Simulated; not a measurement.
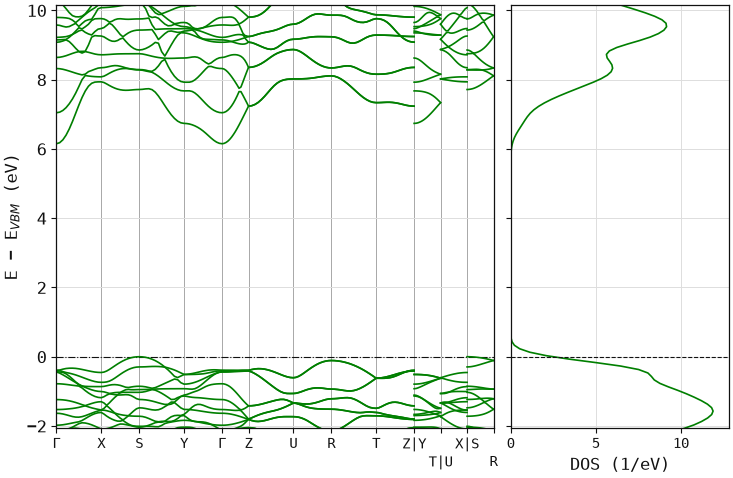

Band structure and density of states. Energies are counted from the top of the valence band. The DOS curve is built from the levels of the k mesh with Gaussians 0.55 eV wide, which also blur the band edges; ripples of that width can come from the mesh.

System: CaF₂, space group Pmc2_1, 6 atoms in the cell.

```cif
data_structure
_symmetry_space_group_name_H-M 'Pmc2_1'
_symmetry_Int_Tables_number 26
_cell_length_a 3.5325
_cell_length_b 4.1674
_cell_length_c 5.9778
_cell_angle_alpha 90.000
_cell_angle_beta 90.000
_cell_angle_gamma 90.000
_cell_volume 88.00
loop_
_atom_site_label
_atom_site_type_symbol
_atom_site_symmetry_multiplicity
_atom_site_Wyckoff_symbol
_atom_site_fract_x
_atom_site_fract_y
_atom_site_fract_z
_atom_site_occupancy
Ca1 Ca 2 a 0.00000 0.85503 0.20191 1
F1 F 2 b 0.50000 0.91036 0.48008 1
F2 F 2 a 0.00000 0.36682 0.35101 1
```

Level of theory: PBEsol, built-in PAW, no spin polarisation, no spin-orbit coupling, 8×7×5 k mesh, 420 eV cutoff, Fermi-Dirac smearing of 0.05 eV.

Question: Metal, semiconductor or insulator, and what is the gap?

Answer: The bands leave a gap. The gap along this path is 6.15 eV and indirect, from the valence-band top at S to the conduction-band bottom at Γ; the smallest direct gap is 6.54 eV, at Γ.

Question: Where is the tallest peak of the filled states in the window?

Answer: Within the window shown, the tallest peak of the filled states lies 1.6 eV under the valence-band top, at about 12 states per eV and cell.

The PAW data sets were made with another functional. LDA, GGA and most meta-GGA functionals understate gaps. The cell is at −4 GPa in this functional. The usual form of CaF2 is fluorite. In reduced coordinates of the cell that was run, X is (0.5, 0, 0), S is (0.5, 0.5, 0), Y is (0, 0.5, 0), Z is (0, 0, 0.5), U is (0.5, 0, 0.5), R is (0.5, 0.5, 0.5) and T is (0, 0.5, 0.5).

Run time: a run of the PBEsol band structure behind this (6 atoms in its input) took 25 s of wall time on one thread of Intel Xeon at 2.3 GHz. Command: `dft run input.yaml --threads 1 --pin off --max-ram 3584MiB --backend cpu --events-out ev --progress --plain --runs-dir out`. The host was shared, so the time is rough. The program was a development build.
